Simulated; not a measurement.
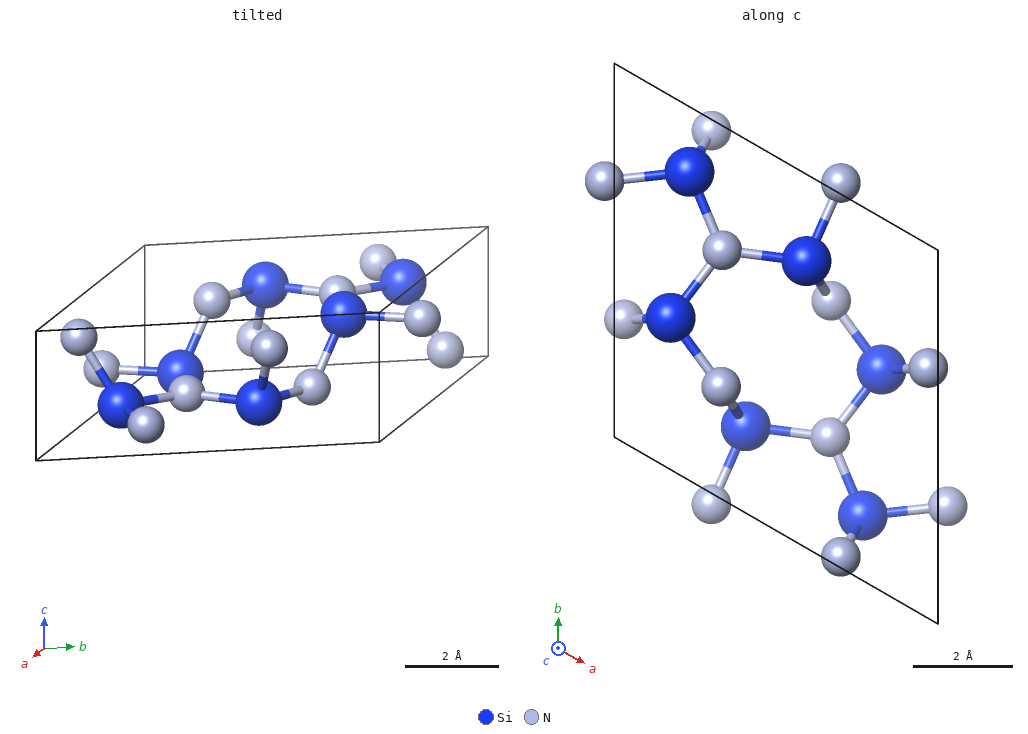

Ball-and-stick drawing of the structure, looking slightly off an axis and along the c axis. The parallelepiped is the conventional unit cell. Cell: a = 7.619 Å, b = 7.619 Å, c = 2.911 Å, α = 90.00°, β = 90.00°, γ = 120.00°.

What does the picture show?

It has the composition Si$_{3}$N$_{4}$. Symmetry: P6_3/m (No. 176), primitive hexagonal lattice. One cell contains 6 Si, 8 N, 14 atoms in all. Si sits among four N in a tetrahedral arrangement at about 1.7 Å. About every N there are three Si in a distorted trigonal planar arrangement at about 1.7 Å. The bonds build a three-dimensional framework.

Origin of the cell: a structure as deposited in the Crystallography Open Database. Earlier steps of the study, as a rule a relaxation of our own, may have changed the cell and positions, so they can lie some per cent off the listed ones. A calculation with the program used it as input.

The r2SCAN single point behind this (14 atoms in its input) took 91 s on 4 threads of Intel Xeon at 2.5 GHz (Skylake/Cascade Lake), with a peak memory of 1.3 GiB. The host was shared, so the time is rough. The program was a development build.
